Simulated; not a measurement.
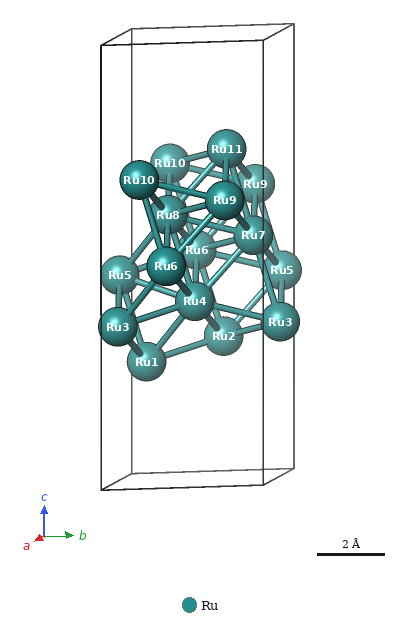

**Figure 1.** The input geometry (ball-and-stick view of the cell of the calculation, with the vacuum cut short, seen slightly off an axis; atoms are numbered from 1 in the order of the input). An atom can appear more than once, as a periodic image.

Geometry relaxation of Ru (part 1 of 2)

Ru (slab, 11 atoms in the cell), computed with DFT RPBE, scalar-relativistic, plane waves, PAW, no spin polarisation.

The structure derives from an entry of the Crystallography Open Database. The input holds or restrains some coordinates. Figures and captions count atoms from 1; the log counts them from 0 in places.

### What the program printed
```
Engine: dft, x86_64-unknown-linux-gnu
Pseudopotentials: kind: paw
Pseudopotential: Ru, paw, valence charge 16, recommended cutoff 420 eV (normal), Ru.paw
Functional definition: RPBE
  parameter kappa = 0.804
  parameter beta = 0.06672455060314922
  exchange = rpbe_x(kappa = kappa, mu = beta*pi^2/3)
  correlation = pbe_c(beta = beta)
Crystal: 11 atoms, lattice volume = 504.035 Å³
Basis set: ecut = 420 eV, 9819 PW (Γ), exchange–correlation on 64×72×320 points (8 copies of the dense FFT grid, shifted against one another)
Bands: 106, of which v1, the nominal top of the filled ones, is band 88 counted from 1 (87 counted from 0)
Symmetry: 1 space group operations
k-points: 25 of 49 (time reversal used)
Non-local potential: Ru, projectors of the file, l = 0: 3, l = 1: 2, l = 2: 2, l = 3: 1
PAW form: soft (Blöchl's): semilocal exchange-correlation on the pseudo side does not see the compensation charge
PAW frozen core: Ru, regenerated for the run's functional, and the local potential with it (the file was generated under x = pbe(κ = 0.804, μ = 0.2195149727645171), c = pbe(β = 0.06672455060314922))
PAW one-centre angular grid: Ru, 590 points (default); XC on 64 Gauss nodes
Initial density: superposition of atomic densities (neutral atoms: chi_scale 0, normalization atom), corrected by the library's trained network
Initial wavefunctions: pseudopotential atomic-orbital guess
Functional: x = rpbe, c = pbe(β = 0.06672455060314922)
SCF iter   1: F=—  HF=-64737.255150 eV  |F-HF|=—  |Δ(HF+E_count)|=         —  Δρ=7.43e-3  dr2=6.24e-1  ethr=1.77e-3  p=-0.000 e·Å  D=-1.30e-12 V/Å  ΔV_dip=0.00 eV  dr2_dipole=4.40e-7  V_vac-E_F(+/−)=4.17/4.17 eV  ⟨swp⟩=7.8  Hψ=11171  notcnv=0
efield: sawtooth ramp at fractional position 0.9500 (placed from the atoms, in the widest stretch of the axis that holds none; the zero of the levels goes with the place), width 0.1000; the density the first Hamiltonian is built on has a dipole p = -0.000 e·Å; the dipole correction subtracts the counter field D = -1.30e-12 V/Å, which shifts the + side's vacuum level by +0.00 eV against the − side's; the planar-averaged density in the ramp window peaks in size at 5.9e-6 e/Å³
preconditioner: auto → LDOS  [metal: Δε(μ)=0.022 eV  Ē_g=3.904 eV  σ=0.100 eV  W_gap=0.12  n_scr=94 (ndim 8)  ℏωp=15.5 eV  f_vac=0.610  D(μ)=16.53/eV (n_scr^D=108)  β→1.0]
SCF iter   2: F=—  HF=-64737.257692 eV  |F-HF|=—  |Δ(HF+E_count)|=   2.54e-3  Δρ=3.57e-3  dr2=3.90e-2  ethr=3.54e-4  p=0.000 e·Å  D=2.25e-5 V/Å  ΔV_dip=-0.00 eV  dr2_dipole=1.16e-6  V_vac-E_F(+/−)=4.16/4.16 eV  ⟨swp⟩=2.6  Hψ=4086  notcnv=0  defer=142
SCF iter   3: F=—  HF=-64737.254258 eV  |F-HF|=—  |Δ(HF+E_count)|=   3.43e-3  Δρ=1.37e-3  dr2=1.60e-2  ethr=2.22e-5  p=-0.000 e·Å  D=-7.27e-6 V/Å  ΔV_dip=0.00 eV  dr2_dipole=1.75e-8  V_vac-E_F(+/−)=4.19/4.19 eV  ⟨swp⟩=2.6  Hψ=5327  notcnv=0  defer=142
SCF iter   4: F=—  HF=-64737.252661 eV  |F-HF|=—  |Δ(HF+E_count)|=   1.60e-3  Δρ=5.14e-4  dr2=1.58e-3  ethr=9.08e-6  p=0.000 e·Å  D=1.28e-6 V/Å  ΔV_dip=-0.00 eV  dr2_dipole=7.27e-9  V_vac-E_F(+/−)=4.19/4.19 eV  ⟨swp⟩=2.4  Hψ=3641  notcnv=0  defer=109
SCF iter   5: F=—  HF=-64737.252484 eV  |F-HF|=—  |Δ(HF+E_count)|=   1.77e-4  Δρ=9.89e-5  dr2=1.83e-4  ethr=8.99e-7  p=0.000 e·Å  D=1.30e-6 V/Å  ΔV_dip=-0.00 eV  dr2_dipole=2.37e-9  V_vac-E_F(+/−)=4.18/4.18 eV  ⟨swp⟩=2.2  Hψ=3690  notcnv=0  defer=84
SCF iter   6: F=-64737.252500 eV  HF=-64737.252509 eV  |F-HF|=8.96e-6  |Δ(HF+E_count)|=   2.50e-5  Δρ=4.09e-5  dr2=2.08e-5  ethr=1.28e-8  p=-0.000 e·Å  D=-4.05e-7 V/Å  ΔV_dip=0.00 eV  dr2_dipole=5.72e-11  V_vac-E_F(+/−)=4.18/4.18 eV  ⟨swp⟩=20.2  Hψ=28199  notcnv=0
SCF 1 converged in 6 iterations: F = -64737.252500 eV  dr2 = 2.08e-5
  greatest PAW one-centre occupation: 0.998 electrons in one spin orbital (limit 2), on the Ru atom at site 10 (counted from 0), in its partial waves of l = 0
relax step   1: F+E_penalty+E_count = -64737.25250014 eV  Δ(F+E_penalty+E_count) = +0.000e0 eV  max|allowed force component| = 1.703e0 eV/Å  Δτ_max = 0.0000 Å  (6 SCF iters, dr2 threshold 2.25e-5 eV, accepted)
Initial density: handed on by an earlier stage of this run
Initial wavefunctions: those handed on with the density
iter 1 solved again at ethr=1.74e-3 eV; its pass at ethr=3.10e-3 eV (dr2=3.07e0 eV) is discarded
SCF iter   1: F=—  HF=-64737.555896 eV  |F-HF|=—  |Δ(HF+E_count)|=         —  Δρ=1.35e-2  dr2=2.82e0  ethr=1.74e-3  p=-0.000 e·Å  D=-1.75e-7 V/Å  ΔV_dip=0.00 eV  dr2_dipole=4.43e-1  V_vac-E_F(+/−)=4.16/4.16 eV  ⟨swp⟩=1.1  Hψ=7649  notcnv=0  defer=165
efield: sawtooth ramp at fractional position 0.9500 (handed on by an earlier solve), width 0.1000; the density the first Hamiltonian is built on has a dipole p = -0.000 e·Å; the dipole correction subtracts the counter field D = -1.75e-7 V/Å, which shifts the + side's vacuum level by +0.00 eV against the − side's; the planar-averaged density in the ramp window peaks in size at 6.8e-7 e/Å³
preconditioner: auto → LDOS  [metal: Δε(μ)=0.004 eV  Ē_g=3.997 eV  σ=0.100 eV  W_gap=0.02  n_scr=94 (ndim 8)  ℏωp=15.5 eV  f_vac=0.616  D(μ)=15.42/eV (n_scr^D=98)  β→1.0]
SCF iter   2: F=—  HF=-64737.448278 eV  |F-HF|=—  |Δ(HF+E_count)|=   1.08e-1  Δρ=4.05e-3  dr2=8.14e-2  ethr=1.60e-3  p=-0.004 e·Å  D=-1.56e-3 V/Å  ΔV_dip=0.04 eV  dr2_dipole=1.14e-3  V_vac-E_F(+/−)=4.19/4.16 eV  ⟨swp⟩=2.1  Hψ=2767  notcnv=0  defer=165
SCF iter   3: F=—  HF=-64737.453986 eV  |F-HF|=—  |Δ(HF+E_count)|=   5.71e-3  Δρ=2.06e-3  dr2=2.36e-2  ethr=4.63e-5  p=-0.006 e·Å  D=-2.02e-3 V/Å  ΔV_dip=0.05 eV  dr2_dipole=2.77e-4  V_vac-E_F(+/−)=4.20/4.16 eV  ⟨swp⟩=3.0  Hψ=5547  notcnv=0  defer=165
SCF iter   4: F=—  HF=-64737.448496 eV  |F-HF|=—  |Δ(HF+E_count)|=   5.49e-3  Δρ=3.65e-4  dr2=1.14e-3  ethr=1.34e-5  p=-0.007 e·Å  D=-2.63e-3 V/Å  ΔV_dip=0.06 eV  dr2_dipole=3.16e-5  V_vac-E_F(+/−)=4.21/4.15 eV  ⟨swp⟩=2.0  Hψ=3927  notcnv=0  defer=165
SCF iter   5: F=—  HF=-64737.448429 eV  |F-HF|=—  |Δ(HF+E_count)|=   6.72e-5  Δρ=1.35e-4  dr2=1.05e-4  ethr=6.47e-7  p=-0.008 e·Å  D=-2.98e-3 V/Å  ΔV_dip=0.07 eV  dr2_dipole=4.97e-6  V_vac-E_F(+/−)=4.22/4.15 eV  ⟨swp⟩=3.2  Hψ=5019  notcnv=0  defer=165
SCF iter   6: F=—  HF=-64737.448551 eV  |F-HF|=—  |Δ(HF+E_count)|=   1.22e-4  Δρ=5.72e-5  dr2=2.17e-5  ethr=5.99e-8  p=-0.009 e·Å  D=-3.26e-3 V/Å  ΔV_dip=0.08 eV  dr2_dipole=6.18e-7  V_vac-E_F(+/−)=4.23/4.15 eV  ⟨swp⟩=2.2  Hψ=3857  notcnv=0  defer=165
SCF iter   7: F=-64737.448575 eV  HF=-64737.448573 eV  |F-HF|=1.76e-6  |Δ(HF+E_count)|=   2.20e-5  Δρ=1.97e-5  dr2=3.88e-6  ethr=1.23e-8  p=-0.010 e·Å  D=-3.47e-3 V/Å  ΔV_dip=0.08 eV  dr2_dipole=7.32e-8  V_vac-E_F(+/−)=4.23/4.15 eV  ⟨swp⟩=22.2  Hψ=27255  notcnv=0
SCF 2 converged in 7 iterations: F = -64737.448575 eV  dr2 = 3.88e-6
  Residual-converged pass: ⟨swp⟩=1.0  Hψ=2750  notcnv=0  max |occ|·‖R‖ = 7.0e-9 eV (tolerance 1.0e-8 eV)  dr2=3.88e-6  dr2_onsite=6.71e-8  max |Δocc| = 5.5e-11
  greatest PAW one-centre occupation: 0.998 electrons in one spin orbital (limit 2), on the Ru atom at site 0 (counted from 0), in its partial waves of l = 0
relax step   2: F+E_penalty+E_count = -64737.44857480 eV  Δ(F+E_penalty+E_count) = -1.961e-1 eV  max|allowed force component| = 5.055e-1 eV/Å  Δτ_max = 0.1948 Å  (7 SCF iters, dr2 threshold 1.00e-4 eV, accepted)
SCF iter   1: F=—  HF=-64737.464344 eV  |F-HF|=—  |Δ(HF+E_count)|=         —  Δρ=2.37e-3  dr2=1.36e-1  ethr=1.40e-3  p=-0.010 e·Å  D=-3.47e-3 V/Å  ΔV_dip=0.08 eV  dr2_dipole=3.36e-2  V_vac-E_F(+/−)=4.23/4.14 eV  ⟨swp⟩=2.0  Hψ=3479  notcnv=0  defer=160
efield: sawtooth ramp at fractional position 0.9500 (handed on by an earlier solve), width 0.1000; the density the first Hamiltonian is built on has a dipole p = -0.010 e·Å; the dipole correction subtracts the counter field D = -3.47e-3 V/Å, which shifts the + side's vacuum level by +0.08 eV against the − side's; the planar-averaged density in the ramp window peaks in size at 5.5e-7 e/Å³
preconditioner: auto → LDOS  [metal: Δε(μ)=0.004 eV  Ē_g=3.999 eV  σ=0.100 eV  W_gap=0.02  n_scr=94 (ndim 8)  ℏωp=15.5 eV  f_vac=0.617  D(μ)=15.67/eV (n_scr^D=98)  β→1.0]
SCF iter   2: F=—  HF=-64737.463297 eV  |F-HF|=—  |Δ(HF+E_count)|=   1.05e-3  Δρ=9.99e-4  dr2=4.95e-3  ethr=7.71e-5  p=-0.009 e·Å  D=-3.40e-3 V/Å  ΔV_dip=0.08 eV  dr2_dipole=6.16e-5  V_vac-E_F(+/−)=4.23/4.15 eV  ⟨swp⟩=1.0  Hψ=3051  notcnv=0  defer=164
SCF iter   3: F=—  HF=-64737.462751 eV  |F-HF|=—  |Δ(HF+E_count)|=   5.46e-4  Δρ=5.26e-4  dr2=1.37e-3  ethr=2.81e-6  p=-0.009 e·Å  D=-3.06e-3 V/Å  ΔV_dip=0.07 eV  dr2_dipole=7.92e-6  V_vac-E_F(+/−)=4.22/4.15 eV  ⟨swp⟩=3.0  Hψ=5191  notcnv=0  defer=164
SCF iter   4: F=—  HF=-64737.462447 eV  |F-HF|=—  |Δ(HF+E_count)|=   3.04e-4  Δρ=8.51e-5  dr2=4.85e-5  ethr=7.80e-7  p=-0.009 e·Å  D=-3.20e-3 V/Å  ΔV_dip=0.08 eV  dr2_dipole=3.88e-7  V_vac-E_F(+/−)=4.22/4.15 eV  ⟨swp⟩=2.0  Hψ=3713  notcnv=0  defer=164
SCF iter   5: F=-64737.462455 eV  HF=-64737.462449 eV  |F-HF|=5.45e-6  |Δ(HF+E_count)|=   2.52e-6  Δρ=2.60e-5  dr2=4.97e-6  ethr=9.08e-9  p=-0.009 e·Å  D=-3.25e-3 V/Å  ΔV_dip=0.08 eV  dr2_dipole=1.01e-7  V_vac-E_F(+/−)=4.23/4.15 eV  ⟨swp⟩=21.3  Hψ=30487  notcnv=0
SCF 3 converged in 5 iterations: F = -64737.462455 eV  dr2 = 4.97e-6
relax step   3: F+E_penalty+E_count = -64737.46245489 eV  Δ(F+E_penalty+E_count) = -1.388e-2 eV  max|allowed force component| = 7.599e-2 eV/Å  Δτ_max = 0.0383 Å  (5 SCF iters, dr2 threshold 1.60e-5 eV, accepted)
SCF iter   1: F=—  HF=-64737.463439 eV  |F-HF|=—  |Δ(HF+E_count)|=         —  Δρ=6.73e-4  dr2=2.01e-3  ethr=1.14e-4  p=-0.009 e·Å  D=-3.25e-3 V/Å  ΔV_dip=0.08 eV  dr2_dipole=2.44e-7  V_vac-E_F(+/−)=4.22/4.15 eV  ⟨swp⟩=1.7  Hψ=3353  notcnv=0  defer=89
efield: sawtooth ramp at fractional position 0.9500 (handed on by an earlier solve), width 0.1000; the density the first Hamiltonian is built on has a dipole p = -0.009 e·Å; the dipole correction subtracts the counter field D = -3.25e-3 V/Å, which shifts the + side's vacuum level by +0.08 eV against the − side's; the planar-averaged density in the ramp window peaks in size at 5.6e-7 e/Å³
preconditioner: auto → LDOS  [metal: Δε(μ)=0.005 eV  Ē_g=3.994 eV  σ=0.100 eV  W_gap=0.03  n_scr=94 (ndim 8)  ℏωp=15.5 eV  f_vac=0.617  D(μ)=15.63/eV (n_scr^D=98)  β→1.0]
SCF iter   2: F=—  HF=-64737.463556 eV  |F-HF|=—  |Δ(HF+E_count)|=   1.17e-4  Δρ=3.20e-4  dr2=5.15e-4  ethr=1.14e-6  p=-0.010 e·Å  D=-3.49e-3 V/Å  ΔV_dip=0.08 eV  dr2_dipole=4.40e-5  V_vac-E_F(+/−)=4.23/4.15 eV  ⟨swp⟩=3.3  Hψ=6521  notcnv=0  defer=89
SCF iter   3: F=—  HF=-64737.463464 eV  |F-HF|=—  |Δ(HF+E_count)|=   9.17e-5  Δρ=9.57e-5  dr2=7.67e-5  ethr=2.93e-7  p=-0.010 e·Å  D=-3.49e-3 V/Å  ΔV_dip=0.08 eV  dr2_dipole=2.89e-6  V_vac-E_F(+/−)=4.23/4.15 eV  ⟨swp⟩=2.0  Hψ=4420  notcnv=0  defer=89
SCF iter   4: F=—  HF=-64737.463544 eV  |F-HF|=—  |Δ(HF+E_count)|=   8.00e-5  Δρ=3.37e-5  dr2=6.27e-6  ethr=4.36e-8  p=-0.010 e·Å  D=-3.54e-3 V/Å  ΔV_dip=0.08 eV  dr2_dipole=1.33e-7  V_vac-E_F(+/−)=4.23/4.15 eV  ⟨swp⟩=2.8  Hψ=4932  notcnv=0  defer=89
SCF iter   5: F=—  HF=-64737.463543 eV  |F-HF|=—  |Δ(HF+E_count)|=   5.24e-7  Δρ=8.18e-6  dr2=6.37e-7  ethr=3.56e-9  p=-0.010 e·Å  D=-3.55e-3 V/Å  ΔV_dip=0.08 eV  dr2_dipole=1.66e-8  V_vac-E_F(+/−)=4.23/4.15 eV  ⟨swp⟩=2.6  Hψ=4491  notcnv=0  defer=89
SCF iter   6: F=—  HF=-64737.463544 eV  |F-HF|=—  |Δ(HF+E_count)|=   8.34e-7  Δρ=3.60e-6  dr2=1.45e-7  ethr=5.68e-11  p=-0.010 e·Å  D=-3.57e-3 V/Å  ΔV_dip=0.08 eV  dr2_dipole=7.67e-9  V_vac-E_F(+/−)=4.23/4.15 eV  ⟨swp⟩=18.6  Hψ=22927  notcnv=0
SCF iter   7: F=-64737.463544 eV  HF=-64737.463544 eV  |F-HF|=5.45e-8  |Δ(HF+E_count)|=   8.53e-8  Δρ=1.27e-6  dr2=1.35e-8  ethr=5.68e-11  p=-0.010 e·Å  D=-3.58e-3 V/Å  ΔV_dip=0.08 eV  dr2_dipole=7.68e-11  V_vac-E_F(+/−)=4.23/4.15 eV  ⟨swp⟩=11.0  Hψ=19496  notcnv=0
SCF 4 converged in 7 iterations: F = -64737.463544 eV  dr2 = 1.35e-8
relax step   4: F+E_penalty+E_count = -64737.46354430 eV  Δ(F+E_penalty+E_count) = -1.089e-3 eV  max|allowed force component| = 3.996e-2 eV/Å  Δτ_max = 0.0135 Å  (7 SCF iters, accepted)
SCF iter   1: F=—  HF=-64737.463716 eV  |F-HF|=—  |Δ(HF+E_count)|=         —  Δρ=2.74e-4  dr2=3.44e-4  ethr=1.81e-6  p=-0.010 e·Å  D=-3.58e-3 V/Å  ΔV_dip=0.08 eV  dr2_dipole=3.19e-5  V_vac-E_F(+/−)=4.23/4.15 eV  ⟨swp⟩=2.0  Hψ=4373  notcnv=0  defer=11
efield: sawtooth ramp at fractional position 0.9500 (handed on by an earlier solve), width 0.1000; the density the first Hamiltonian is built on has a dipole p = -0.010 e·Å; the dipole correction subtracts the counter field D = -3.58e-3 V/Å, which shifts the + side's vacuum level by +0.08 eV against the − side's; the planar-averaged density in the ramp window peaks in size at 5.4e-7 e/Å³
preconditioner: auto → LDOS  [metal: Δε(μ)=0.009 eV  Ē_g=3.994 eV  σ=0.100 eV  W_gap=0.05  n_scr=94 (ndim 8)  ℏωp=15.5 eV  f_vac=0.616  D(μ)=15.66/eV (n_scr^D=98)  β→1.0]
SCF iter   2: F=—  HF=-64737.463693 eV  |F-HF|=—  |Δ(HF+E_count)|=   2.35e-5  Δρ=1.57e-4  dr2=1.01e-4  ethr=1.96e-7  p=-0.010 e·Å  D=-3.57e-3 V/Å  ΔV_dip=0.08 eV  dr2_dipole=5.13e-7  V_vac-E_F(+/−)=4.23/4.15 eV  ⟨swp⟩=2.8  Hψ=5807  notcnv=0  defer=11
SCF iter   3: F=—  HF=-64737.463671 eV  |F-HF|=—  |Δ(HF+E_count)|=   2.23e-5  Δρ=3.96e-5  dr2=1.22e-5  ethr=5.76e-8  p=-0.010 e·Å  D=-3.57e-3 V/Å  ΔV_dip=0.08 eV  dr2_dipole=1.29e-7  V_vac-E_F(+/−)=4.23/4.15 eV  ⟨swp⟩=2.6  Hψ=4601  notcnv=0  defer=11
SCF iter   4: F=—  HF=-64737.463754 eV  |F-HF|=—  |Δ(HF+E_count)|=   8.28e-5  Δρ=1.39e-5  dr2=1.46e-6  ethr=6.92e-9  p=-0.010 e·Å  D=-3.56e-3 V/Å  ΔV_dip=0.08 eV  dr2_dipole=1.04e-8  V_vac-E_F(+/−)=4.23/4.15 eV  ⟨swp⟩=3.0  Hψ=5136  notcnv=0  defer=11
SCF iter   5: F=-64737.463754 eV  HF=-64737.463754 eV  |F-HF|=2.73e-7  |Δ(HF+E_count)|=   6.24e-8  Δρ=3.73e-6  dr2=7.92e-8  ethr=5.68e-11  p=-0.010 e·Å  D=-3.56e-3 V/Å  ΔV_dip=0.08 eV  dr2_dipole=9.71e-10  V_vac-E_F(+/−)=4.23/4.15 eV  ⟨swp⟩=15.7  Hψ=24011  notcnv=0
SCF 5 converged in 5 iterations: F = -64737.463754 eV  dr2 = 7.92e-8
relax step   5: F+E_penalty+E_count = -64737.46375387 eV  Δ(F+E_penalty+E_count) = -2.096e-4 eV  max|allowed force component| = 1.510e-2 eV/Å  Δτ_max = 0.0057 Å  (5 SCF iters, accepted)
```

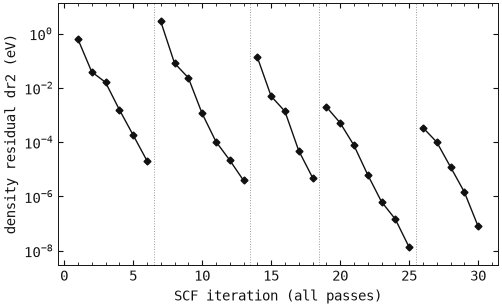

**Figure 2.** Convergence of the self-consistent field: density residual dr2 against the SCF iteration. The dotted lines part the SCF passes of the relaxation: geometry steps, rejected trials and re-solves on a re-selected basis. The 5 passes take 5 to 7 iterations each, 30 in all.

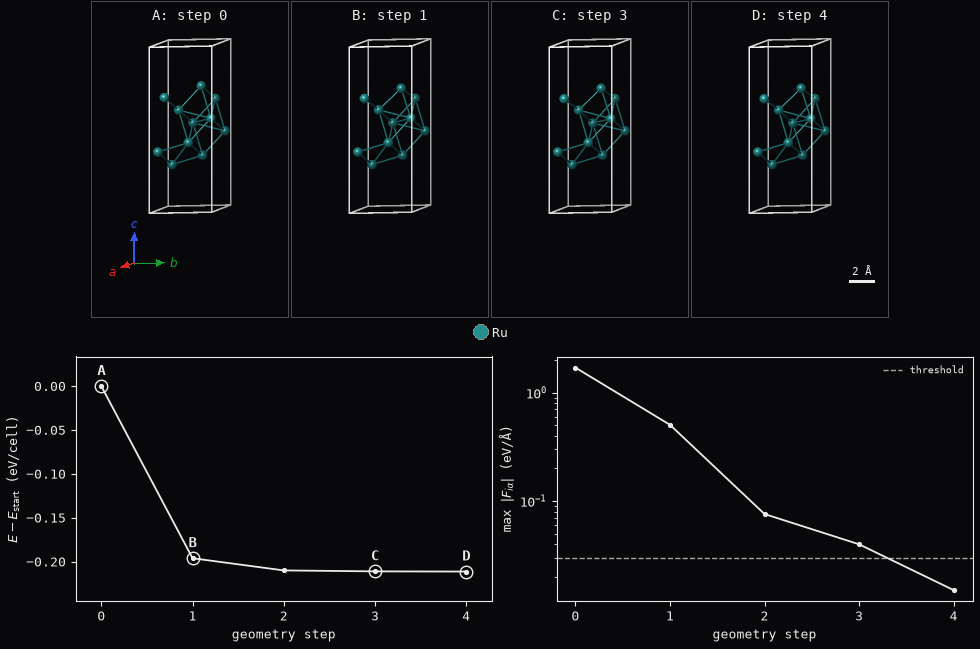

**Figure 3.** Frames of the restrained relaxation (ball-and-stick view of the cell of the calculation, with the vacuum cut short, seen slightly off an axis) above the curves, on which the letters mark them (the first geometry is step 0 here and step 1 in the log).

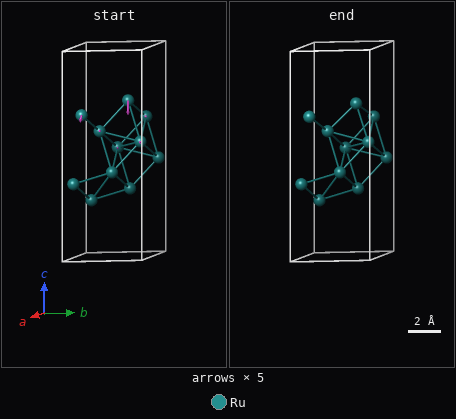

**Figure 4.** Before (left) and after (right) the restrained relaxation, at one scale (ball-and-stick view of the cell of the calculation, with the vacuum cut short, seen slightly off an axis). The pink arrows give the displacements, magnified 5 times. The atom that moves furthest is Ru11 (0.19 Å). The cell doesn't change. Distances before and after: Ru7–Ru11 2.733 → 2.578 Å, Ru8–Ru11 2.674 → 2.528 Å, Ru9–Ru11 2.733 → 2.641 Å, Ru6–Ru10 2.733 → 2.671 Å. Among the angles that change: Ru9–Ru11–Ru9 120.0° → 126.9°, Ru8–Ru11–Ru9 90.0° → 94.6°, Ru7–Ru11–Ru9 60.0° → 64.4°. Over 4 geometry steps the energy falls by 0.211 eV per cell of the calculation. The largest force component left free by the constraints goes from 1.7 to 0.015 eV/Å. (Atoms are counted from 1 in the order of the input.)

A run of the RPBE relaxation behind this (11 atoms in its input) needed 6 min of wall time on 2 threads of Intel Xeon at 2.7 GHz, with a peak memory of 1.5 GiB. Launch command: `dft run input.yaml --threads 2 --pin off --max-ram 5120MiB --backend cpu --events-out ev --progress --plain --runs-dir out`. The host was shared, and the program was a development build.
